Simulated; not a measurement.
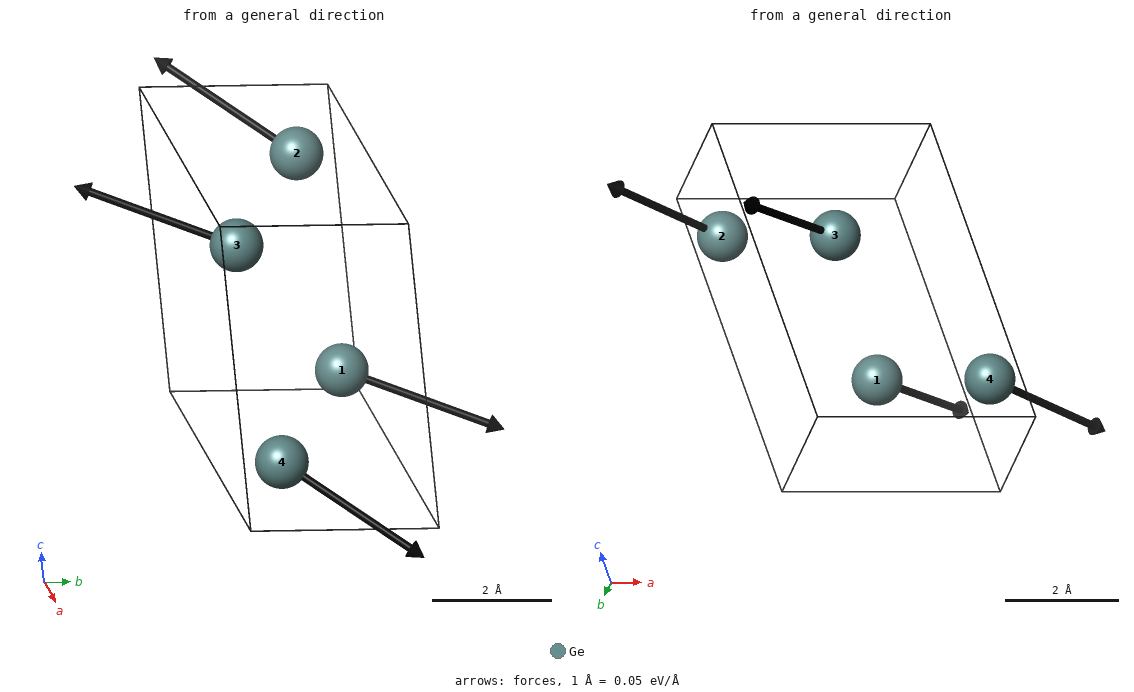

The image is a spheres-only drawing of a crystal, viewed from two general directions. The box is the simulation cell; atoms on or close to its faces, edges and corners are drawn wherever they repeat. The arrows are the computed forces on the atoms.

System: Ge. Method used: DFT PBEsol, scalar-relativistic, plane waves, PAW. It ran with a cutoff energy of 420 eV, 18×18×18 k-mesh, Gaussian smearing of 0.15 eV, no spin polarisation.

**Could this be the end point of a relaxation?**

No. The atoms still feel forces of up to about 0.13 eV/Å, above a usual threshold of 0.01 to 0.03 eV/Å.

**Where is the maximum force, and how large is it?**

All Ge atoms, about 0.13 eV/Å.

It derives from a structure listed in the Materials Project. The cell was then strained or its atoms displaced on purpose. It was run through an electronic-structure code as a DFT input.

Run time: the PBEsol single point behind this (4 atoms in its input) needed 43 s of wall time on 2 threads of Intel Xeon 6975P-C (Granite Rapids), with a peak memory of 2.5 GiB. The host was shared, so the time is rough. The program was a development build.
